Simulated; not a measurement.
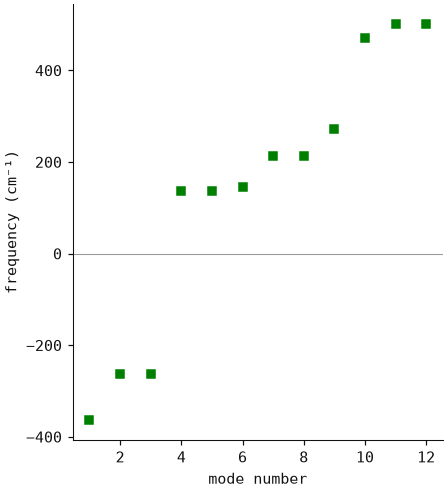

**Figure.** Zone-centre optical phonon frequencies (the three acoustic modes are left out) for BaNbNO₂, space group P4/mmm (No. 123). Imaginary frequencies are drawn as negative.

Three modes are imaginary, the softest at 364.0i cm⁻¹, so the structure is dynamically unstable. The highest mode lies at 501.7 cm⁻¹. The optical modes lie at 364.0i, 262.3i (×2), 135.4 (×2), 144.9, 213.9 (×2), 272.9, 470.4, 501.7 (×2) cm⁻¹.

Method: harmonic phonon frequencies at the zone centre with atoms at rest in the given cell, without the long-range term of polar modes, the three translations left out, imaginary frequencies are negative; plane waves with PAW datasets, Γ-centred k mesh. Level: PBEsol, no spin polarisation.

```json
{"setting": "wave cutoff", "value": "420 eV"}
{"setting": "k mesh", "value": "10×10×10"}
{"setting": "occupations", "value": "Fermi–Dirac"}
{"setting": "smearing width", "value": "0.15 eV"}
{"setting": "pressure", "value": "0 GPa"}
{"setting": "phonon method", "value": "linear response"}
```

The given structure:
```cif
data_structure
_symmetry_space_group_name_H-M 'P 1'
_symmetry_Int_Tables_number 1
_cell_length_a 4.0857
_cell_length_b 4.0857
_cell_length_c 4.0871
_cell_angle_alpha 90.000
_cell_angle_beta 90.000
_cell_angle_gamma 90.000
_cell_volume 68.22
loop_
_atom_site_label
_atom_site_type_symbol
_atom_site_fract_x
_atom_site_fract_y
_atom_site_fract_z
_atom_site_occupancy
Ba1 Ba 0.00000 0.00000 0.00000 1
Nb1 Nb 0.50000 0.50000 0.50000 1
N1 N 0.50000 0.50000 0.00000 1
O1 O 0.00000 0.50000 0.50000 1
O2 O 0.50000 0.00000 0.50000 1
```

Limits of the calculation: metal sensitive to the k mesh; no spin polarisation, a magnetic state may lie lower.

Input file:
```
crystal:
  lattice:
    - [4.0856685689, 0.0, 0.0]
    - [0.0, 4.0856685689, 0.0]
    - [0.0, 0.0, 4.087104422]
  atoms:
    - { symbol: Ba, position: [0.0, 0.0, 0.0] }
    - { symbol: Nb, position: [0.5, 0.5, 0.5] }
    - { symbol: "N", position: [0.5, 0.5, 0.0] }
    - { symbol: O, position: [0.0, 0.5, 0.5] }
    - { symbol: O, position: [0.5, 0.0, 0.5] }
basis:
  ecutwfc: 420
kpoints:
  mp_grid: { grid: [10, 10, 10] }
hamiltonian:
  xc: pbesol
scf:
  occupations: { method: fermi_dirac, width: 0.15 }
output:
  eigenvalues: true
phonons:
  method: dfpt
  eigenvectors: true
```

Launched with:
```bash
dft run input.yaml --threads 2 --pin off --max-ram 6144MiB --backend cpu --events-out ev --progress --plain --runs-dir out
```

Timing: the PBEsol phonon run behind this took 3.3 min of wall time on 2 threads of Intel Xeon at 2.7 GHz, with a peak memory of 1.5 GiB. The host was shared, so the time is rough. The program was a development build.
